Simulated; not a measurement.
**Run report: MoTe$_{2}$, single-point calculation**

- system: MoTe$_{2}$ (slab, 6 atoms in the cell)
- method: DFT PBE+D3(BJ), scalar-relativistic, plane waves, PAW, PAW set soft_1, no spin polarisation

The structure derives from an entry of the Crystallography Open Database.

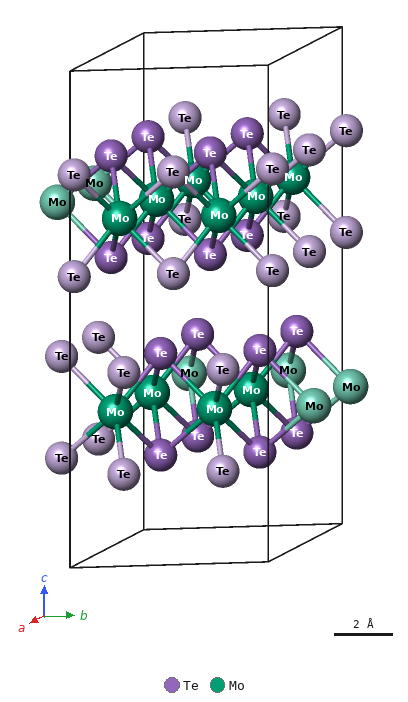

*The structure (ball-and-stick view of the 2 × 2 repeat of the cell, with the vacuum cut short, seen slightly off an axis; neighbours outside the cell are drawn fainter). An atom can appear more than once, as a periodic image.*

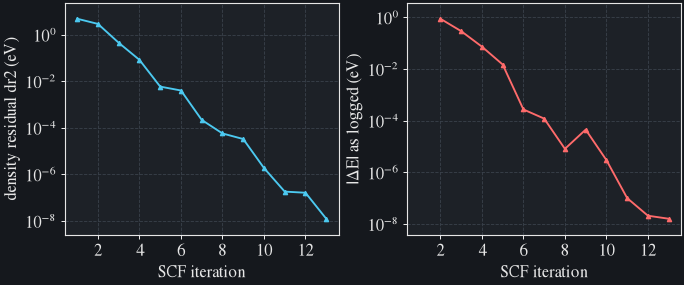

*Convergence of the self-consistent field: density residual dr2 and size of the energy change against the SCF iteration.*

The residual falls at every step.

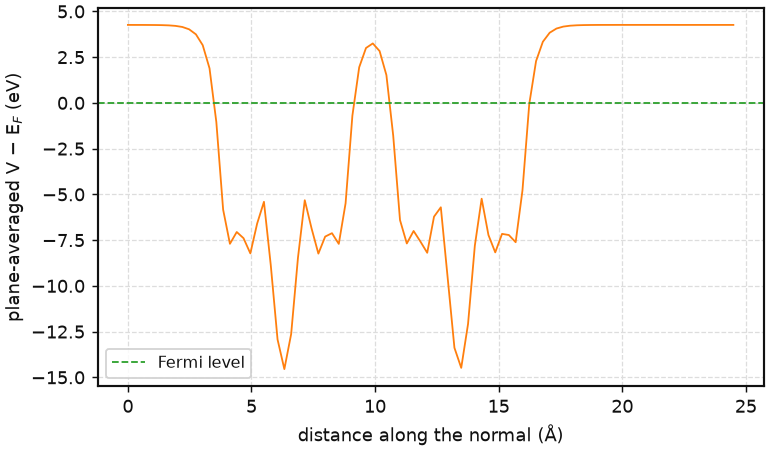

*Plane average of the electrostatic potential energy of an electron across the cell, from the Fermi level.*

The vacuum level lies 4.26 eV above the Fermi level.

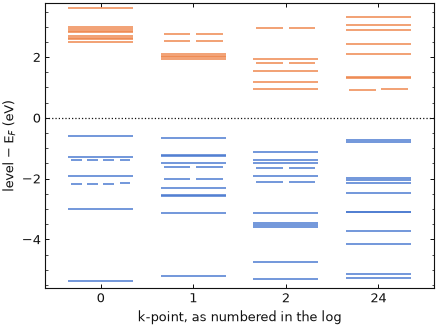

*Kohn–Sham levels near the Fermi level (dotted) at the few k-points that the log prints; levels within 0.02 eV of each other stand side by side.*

Among these points the highest filled and lowest empty levels are 1.55 eV apart; the gap on the full mesh, 1.08 eV, has an edge at a point that isn't printed.

These pictures come from the run below.

### Input
```yaml
crystal:
  lattice:
    - [3.5038817003, 0.0, 0.0]
    - [-1.7519408501, 3.0344505643, 0.0]
    - [0.0, 0.0, 24.767719909]
  atoms:
    - { symbol: Te, position: [0.3333333333, 0.6666666667, 0.1816881011] }
    - { symbol: Mo, position: [0.6666666667, 0.3333333333, 0.2550468917] }
    - { symbol: Te, position: [0.3333333333, 0.6666666667, 0.3284056823] }
    - { symbol: Te, position: [0.3333333333, 1.1666666667, 0.4689111471] }
    - { symbol: Mo, position: [0.0, 1.5, 0.5422699377] }
    - { symbol: Te, position: [0.3333333333, 1.1666666667, 0.6156287282] }
basis:
  ecutwfc: 420
kpoints:
  mp_grid: { grid: [9, 9, 1] }
hamiltonian:
  xc: pbe
  pseudopotentials: { kind: paw, paw: { folder: soft_1 } }
  dispersion: d3bj
scf:
  occupations: { method: gaussian, width: 0.05 }
output:
  forces: true
  eigenvalues: true
efield:
  axis: 3
  dipole_correction: true
  ramp_width: 0.04
```

Run as:
```bash
dft run input.yaml --threads 1 --pin off --max-ram 3072MiB --backend cpu --events-out ev --progress --plain --runs-dir out
```

### Log
```
Engine: dft, x86_64-unknown-linux-gnu
Pseudopotentials: kind: paw
Pseudopotential: Te, paw, valence charge 16, recommended cutoff 420 eV (normal), [file]
Pseudopotential: Mo, paw, valence charge 14, recommended cutoff 420 eV (normal), [file]
Functional definition: PBE
  parameter kappa = 0.804
  parameter beta = 0.06672455060314922
  exchange = pbe_x(kappa = kappa, mu = beta*pi^2/3)
  correlation = pbe_c(beta = beta)
Crystal: 6 atoms, lattice volume = 263.339 Å³
Basis set: ecut = 420 eV, 5141 PW (Γ), exchange–correlation on 48×48×360 points (8 copies of the dense FFT grid, shifted against one another)
Bands: 56, of which v1, the nominal top of the filled ones, is band 46 counted from 1 (45 counted from 0)
Symmetry: 2 space group operations
k-points: 25 of 81 (time reversal used)
Non-local potential: Te, projectors of the file, l = 0: 2, l = 1: 2, l = 2: 2, l = 3: 1
Non-local potential: Mo, projectors of the file, l = 0: 3, l = 1: 2, l = 2: 2, l = 3: 1
PAW form: soft (Blöchl's): semilocal exchange-correlation on the pseudo side does not see the compensation charge
PAW one-centre angular grid: Te, 590 points (default); XC on 64 Gauss nodes
PAW one-centre angular grid: Mo, 590 points (default); XC on 64 Gauss nodes
Initial density: superposition of atomic densities (neutral atoms: chi_scale 0, normalization atom)
Initial wavefunctions: pseudopotential atomic-orbital guess
Functional: x = pbe(κ = 0.804, μ = 0.2195149727645171), c = pbe(β = 0.06672455060314922)
SCF iter   1: F=—  HF=-37837.881907 eV  |F-HF|=—  |Δ(HF+E_count)|=         —  Δρ=3.68e-2  dr2=4.82e0  ethr=3.10e-3  p=-0.000 e·Å  D=-8.90e-8 V/Å  ΔV_dip=0.00 eV  dr2_dipole=8.43e-8  V_vac-E_F(+/−)=4.98/4.98 eV  ⟨swp⟩=11.3  Hψ=6559  notcnv=0
efield: sawtooth ramp at fractional position 0.8787 (placed from the atoms, in the widest stretch of the axis that holds none; the zero of the levels goes with the place), width 0.0400; the density the first Hamiltonian is built on has a dipole p = -0.000 e·Å; the dipole correction subtracts the counter field D = -8.90e-8 V/Å, which shifts the + side's vacuum level by +0.00 eV against the − side's; the planar-averaged density in the ramp window peaks in size at 5.7e-7 e/Å³
preconditioner: auto → Resta (q_TF=auto, 2.290 Å⁻¹)  ε∞=4.2  [insulator: Δε(μ)=1.151 eV  Ē_g=7.692 eV  σ=0.050 eV  W_gap=1.00  n_scr=60 (ndim 8)  ℏωp=13.7 eV  f_vac=0.421  D(μ)=0.00/eV (n_scr^D=0)  ε∞_Penn≈4.2  vacuum switching on, ρ_ref=4.3e-3 e/Å³]
SCF iter   2: F=—  HF=-37837.000696 eV  |F-HF|=—  |Δ(HF+E_count)|=   8.81e-1  Δρ=1.64e-2  dr2=2.89e0  ethr=3.10e-3  p=-0.000 e·Å  D=-4.28e-5 V/Å  ΔV_dip=0.00 eV  dr2_dipole=2.17e-7  V_vac-E_F(+/−)=5.33/5.33 eV  ⟨swp⟩=3.0  Hψ=2569  notcnv=0  defer=74
SCF iter   3: F=—  HF=-37836.708689 eV  |F-HF|=—  |Δ(HF+E_count)|=   2.92e-1  Δρ=1.19e-2  dr2=4.47e-1  ethr=3.10e-3  p=0.000 e·Å  D=9.71e-6 V/Å  ΔV_dip=-0.00 eV  dr2_dipole=3.15e-8  V_vac-E_F(+/−)=4.59/4.59 eV  ⟨swp⟩=2.6  Hψ=1797  notcnv=0  defer=74
SCF iter   4: F=—  HF=-37836.635504 eV  |F-HF|=—  |Δ(HF+E_count)|=   7.32e-2  Δρ=5.03e-3  dr2=8.23e-2  ethr=4.86e-4  p=-0.000 e·Å  D=-3.83e-6 V/Å  ΔV_dip=0.00 eV  dr2_dipole=2.78e-8  V_vac-E_F(+/−)=4.50/4.50 eV  ⟨swp⟩=2.0  Hψ=1888  notcnv=0  defer=74
SCF iter   5: F=—  HF=-37836.620579 eV  |F-HF|=—  |Δ(HF+E_count)|=   1.49e-2  Δρ=1.00e-3  dr2=5.85e-3  ethr=8.95e-5  p=0.000 e·Å  D=5.50e-5 V/Å  ΔV_dip=-0.00 eV  dr2_dipole=7.20e-7  V_vac-E_F(+/−)=4.34/4.34 eV  ⟨swp⟩=2.0  Hψ=1899  notcnv=0  defer=74
SCF iter   6: F=—  HF=-37836.620308 eV  |F-HF|=—  |Δ(HF+E_count)|=   2.71e-4  Δρ=3.73e-4  dr2=3.98e-3  ethr=6.36e-6  p=-0.000 e·Å  D=-8.79e-5 V/Å  ΔV_dip=0.00 eV  dr2_dipole=1.78e-6  V_vac-E_F(+/−)=4.33/4.33 eV  ⟨swp⟩=2.2  Hψ=1724  notcnv=0  defer=74
SCF iter   7: F=—  HF=-37836.620188 eV  |F-HF|=—  |Δ(HF+E_count)|=   1.20e-4  Δρ=1.55e-4  dr2=2.17e-4  ethr=4.32e-6  p=0.000 e·Å  D=3.06e-5 V/Å  ΔV_dip=-0.00 eV  dr2_dipole=2.15e-7  V_vac-E_F(+/−)=4.29/4.29 eV  ⟨swp⟩=2.0  Hψ=1509  notcnv=0  defer=74
SCF iter   8: F=—  HF=-37836.620180 eV  |F-HF|=—  |Δ(HF+E_count)|=   8.08e-6  Δρ=7.67e-5  dr2=5.68e-5  ethr=2.36e-7  p=-0.000 e·Å  D=-1.75e-4 V/Å  ΔV_dip=0.00 eV  dr2_dipole=6.62e-6  V_vac-E_F(+/−)=4.27/4.27 eV  ⟨swp⟩=2.2  Hψ=1858  notcnv=0  defer=74
SCF iter   9: F=—  HF=-37836.620225 eV  |F-HF|=—  |Δ(HF+E_count)|=   4.48e-5  Δρ=5.94e-5  dr2=3.27e-5  ethr=6.18e-8  p=0.000 e·Å  D=1.41e-4 V/Å  ΔV_dip=-0.00 eV  dr2_dipole=4.37e-6  V_vac-E_F(+/−)=4.26/4.27 eV  ⟨swp⟩=2.0  Hψ=1645  notcnv=0  defer=74
SCF iter  10: F=—  HF=-37836.620222 eV  |F-HF|=—  |Δ(HF+E_count)|=   2.96e-6  Δρ=1.66e-5  dr2=1.86e-6  ethr=3.56e-8  p=0.000 e·Å  D=2.45e-5 V/Å  ΔV_dip=-0.00 eV  dr2_dipole=1.19e-7  V_vac-E_F(+/−)=4.26/4.26 eV  ⟨swp⟩=2.0  Hψ=1473  notcnv=0  defer=74
SCF iter  11: F=—  HF=-37836.620222 eV  |F-HF|=—  |Δ(HF+E_count)|=   9.99e-8  Δρ=4.80e-6  dr2=1.80e-7  ethr=2.02e-9  p=0.000 e·Å  D=1.51e-5 V/Å  ΔV_dip=-0.00 eV  dr2_dipole=4.03e-8  V_vac-E_F(+/−)=4.26/4.26 eV  ⟨swp⟩=2.0  Hψ=1742  notcnv=0  defer=74
SCF iter  12: F=—  HF=-37836.620222 eV  |F-HF|=—  |Δ(HF+E_count)|=   2.08e-8  Δρ=3.52e-6  dr2=1.61e-7  ethr=1.09e-10  p=-0.000 e·Å  D=-1.89e-5 V/Å  ΔV_dip=0.00 eV  dr2_dipole=5.52e-8  V_vac-E_F(+/−)=4.26/4.26 eV  ⟨swp⟩=14.5  Hψ=6317  notcnv=0
SCF iter  13: F=-37836.620222 eV  HF=-37836.620222 eV  |F-HF|=9.87e-9  |Δ(HF+E_count)|=   1.59e-8  Δρ=1.03e-6  dr2=1.23e-8  ethr=1.09e-10  p=0.000 e·Å  D=2.50e-6 V/Å  ΔV_dip=-0.00 eV  dr2_dipole=1.09e-9  V_vac-E_F(+/−)=4.26/4.26 eV  ⟨swp⟩=3.0  Hψ=4444  notcnv=0
SCF 1 converged in 13 iterations: F = -37836.620222 eV  dr2 = 1.23e-8
  greatest PAW one-centre occupation: 0.999 electrons in one spin orbital (limit 2), on the Mo atom at site 4 (counted from 0), in its partial waves of l = 0
SCF converged after 13 iterations
Free energy (F): -37836.620222 eV
Harris-Foulkes:  -37836.620222 eV  (|F-HF|=9.87e-9)
Internal energy: -37836.620222 eV  (E = F + TS)
E sigma→0 (E₀):  -37836.620222 eV
Fermi energy:    5.494002 eV
Dipole field:    D = -0.000036 V/Å  (p = -0.000053 e·Å, saw-weighted, corrected)
Work function:   Φ+ = 4.2628 eV   Φ− = 4.2619 eV
Levels:          The Fermi level and band energies are counted from a zero that moves with the ramp; work functions are not
--- Per-component energies (eV) ---
  E_band       = -1823.210797
  E_kinetic    = 1536.295946
  E_local      = -70497.743131  (includes V_loc(G=0)·N_el)
  E_nonlocal   = 565.194577
  E_hartree    = 34664.720711
  E_xc         = -842.333989
  E_vxc        = -847.365310  (∫ρ·V_xc dr)
  E_paw        = -25112.453403  (= ΣΔE_a)
  E_vpaw       = -1909.043801  (= ΣTr[D̂ρ^β])
  E_aug_tail   = 0.000465  (compensation charges beyond the density's cutoff)
  E_efield     = 0.000000  (sawtooth field / dipole correction)
  E_vefield    = 0.000000  (∫n·V_field dr)
  E_ewald      = 21852.488114
  E_disp       = -2.789513  (pairwise vdW)
  E_smearing   = -0.000000  (= −TS)
  E_closure    = -0.000000  (closes the sum)
  Σ components = -37836.620222   (vs F -37836.620222, Δ=0.00e0)
--- Forces (eV/Å), atoms counted from 1 ---
  atom   1  Te     0.00576132     0.00332630     0.01259251
  atom   2  Mo    -0.02141145    -0.01236190     0.01164953
  atom   3  Te    -0.01689227    -0.00975275     0.00309925
  atom   4  Te     0.01689229     0.00975277    -0.00312523
  atom   5  Mo     0.02141156     0.01236197    -0.01163051
  atom   6  Te    -0.00576133    -0.00332631    -0.01259039
  max |Σ_I F_I| component: 4.85e-6 eV/Å
--- Band table (eV; the first three rows and the last of 25) ---
  k-point 0: bands = ["-55.7291", "-55.7291", "-31.6205", "-31.6205", "-31.6200", "-31.6200", "-31.6069", "-31.6068", "-31.6068", "-31.6068", "-31.5547", "-31.5531", "-31.5529", "-31.5526", "-31.5352", "-31.5350", "-31.5349", "-31.5348", "-31.5338", "-31.5320", "-31.5135", "-31.5133", "-29.8996", "-29.8996", "-29.7331", "-29.7331", "-29.7329", "-29.7329", "-7.8802", "-7.7326", "-6.9784", "-6.7679", "-0.4887", "0.1165", "2.4864", "3.3194", "3.3245", "3.3293", "3.3341", "3.5944", "4.0938", "4.1005", "4.1066", "4.1127", "4.2073", "4.8807", "7.9926", "8.0783", "8.1375", "8.1731", "8.3250", "8.3607", "8.4160", "8.4911", "9.1078", "9.3171"]
  k-point 1: bands = ["-55.7279", "-55.7279", "-31.6195", "-31.6194", "-31.6175", "-31.6175", "-31.6083", "-31.6083", "-31.6042", "-31.6042", "-31.5558", "-31.5544", "-31.5539", "-31.5535", "-31.5380", "-31.5378", "-31.5354", "-31.5353", "-31.5324", "-31.5308", "-31.5121", "-31.5120", "-29.8912", "-29.8912", "-29.7501", "-29.7501", "-29.7362", "-29.7362", "-7.7047", "-7.5582", "-6.8505", "-6.6477", "-0.2981", "0.3025", "2.3539", "2.9341", "2.9557", "3.1712", "3.4707", "3.4708", "3.8798", "3.8802", "4.0156", "4.2256", "4.2706", "4.8346", "7.4413", "7.4888", "7.5145", "7.5867", "8.0247", "8.0273", "8.2428", "8.2440", "9.3498", "9.5497"]
  k-point 2: bands = ["-55.7251", "-55.7251", "-31.6194", "-31.6193", "-31.6110", "-31.6109", "-31.6103", "-31.6103", "-31.5976", "-31.5975", "-31.5592", "-31.5583", "-31.5560", "-31.5559", "-31.5436", "-31.5435", "-31.5364", "-31.5363", "-31.5291", "-31.5281", "-31.5088", "-31.5087", "-29.8703", "-29.8703", "-29.7930", "-29.7930", "-29.7442", "-29.7442", "-7.2061", "-7.0656", "-6.4887", "-6.3103", "0.1888", "0.7533", "1.8947", "1.9780", "2.0423", "2.3674", "3.3968", "3.3983", "3.5899", "3.8549", "3.8585", "4.0080", "4.1174", "4.3609", "6.4416", "6.6652", "7.0293", "7.3013", "7.3135", "7.4234", "8.4533", "8.4542", "9.9038", "10.0995"]
  k-point 24: bands = ["-55.7191", "-55.7191", "-31.6291", "-31.6289", "-31.6061", "-31.6061", "-31.5964", "-31.5963", "-31.5868", "-31.5868", "-31.5664", "-31.5654", "-31.5634", "-31.5622", "-31.5475", "-31.5473", "-31.5394", "-31.5391", "-31.5242", "-31.5225", "-31.5019", "-31.5017", "-29.8722", "-29.8722", "-29.8274", "-29.8273", "-29.7702", "-29.7702", "-5.7330", "-5.5948", "-5.4511", "-5.3276", "-0.5191", "-0.3860", "0.2067", "0.3533", "1.3334", "1.7667", "2.3800", "2.4009", "3.0160", "3.3594", "3.4561", "3.5141", "4.7104", "4.7498", "6.4270", "6.4415", "6.8110", "6.8364", "7.6015", "7.9137", "8.3933", "8.5578", "8.8196", "9.5072"]
```

### Key numbers

| quantity | value |
| --- | --- |
| outcome | converged |
| electrons treated | 92 |
| free energy | −37836.6202 eV |
| vacuum level above the Fermi level, top face | 4.26 eV |
| vacuum level above the Fermi level, bottom face | 4.26 eV |
| Fermi energy | 5.494 eV |
| gap on the k-point mesh | 1.08 eV |
| vacuum level above the Fermi level (upper face) | 4.26 eV |
| largest force (length of the vector) | 0.027 eV/Å |
| hardware | 1 thread of Intel Xeon (Sapphire Rapids), 16 GiB of memory available, shared host |
| wall time | 39 s |
| peak memory | 0.61 GiB |
